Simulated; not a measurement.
Input of the run:

```
crystal:
  lattice:
    - [4.7645, 0.0, 0.0]
    - [0.0, 3.154, 0.0]
    - [0.0, 0.0, 4.8644]
  atoms:
    - { symbol: Cd, position: [0.25, 0.0, 0.312] }
    - { symbol: Cd, position: [0.75, 0.0, 0.688] }
    - { symbol: Au, position: [0.25, 0.5, 0.812] }
    - { symbol: Au, position: [0.75, 0.5, 0.188] }
kpoints:
  mp_grid: { grid: [7, 10, 7] }
  band_path:
    path:
      - [0.0, 0.0, 0.0]
      - [0.5, 0.0, 0.0]
      - [0.5, 0.5, 0.0]
      - [0.0, 0.5, 0.0]
      - [0.0, 0.0, 0.0]
      - [0.0, 0.0, 0.5]
      - [0.5, 0.0, 0.5]
      - [0.5, 0.5, 0.5]
      - [0.0, 0.5, 0.5]
    npoints: 14
scf:
  occupations: { method: fermi_dirac, width: 0.08 }
hamiltonian:
  xc: pbe
  pseudopotentials: { kind: all_electron, lapw: { basis_error: 0.001 } }
output:
  forces: true
  stress: true
  eigenvalues: true
  populations: true
  dos: { projected: true, de: 0.2, e_range: [-14, 8] }
```

Command:
```bash
dft run input.yaml --threads 1 --pin off --max-ram 3072MiB --backend cpu --events-out ev --progress --plain --runs-dir out
```

What will the band structure look like? The path is Γ–X–S–Y–Γ–Z–U–R–T.

A metal: 3 bands cross the Fermi level along this path. Bands cross the Fermi level on Γ–X, X–S, S–Y, Y–Γ, Γ–Z and Z–U, and not on U–R and R–T. At Y the nearest levels lie 2.01 eV below and 2.25 eV above the Fermi level.

The cell is at 6 GPa in this functional. Spin-orbit coupling is left out, which matters for Au.

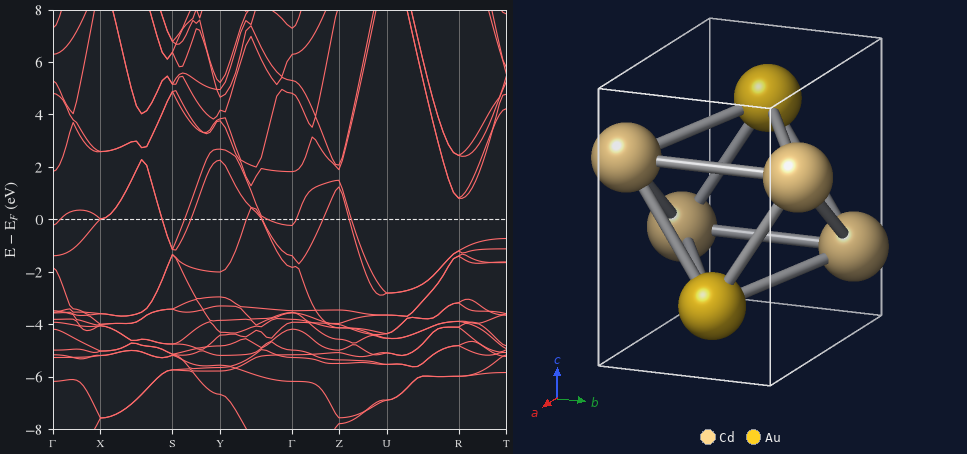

Band structure, beside the structure. Energies are counted from the Fermi level. The path runs straight from each named point to the next.

Run time: the run behind this (4 atoms in its input) took 1.9 min of wall time on one thread of Intel Xeon 6975P-C (Granite Rapids), with a peak memory of 1.2 GiB. The host was shared, so the time is rough. The program was a development build.
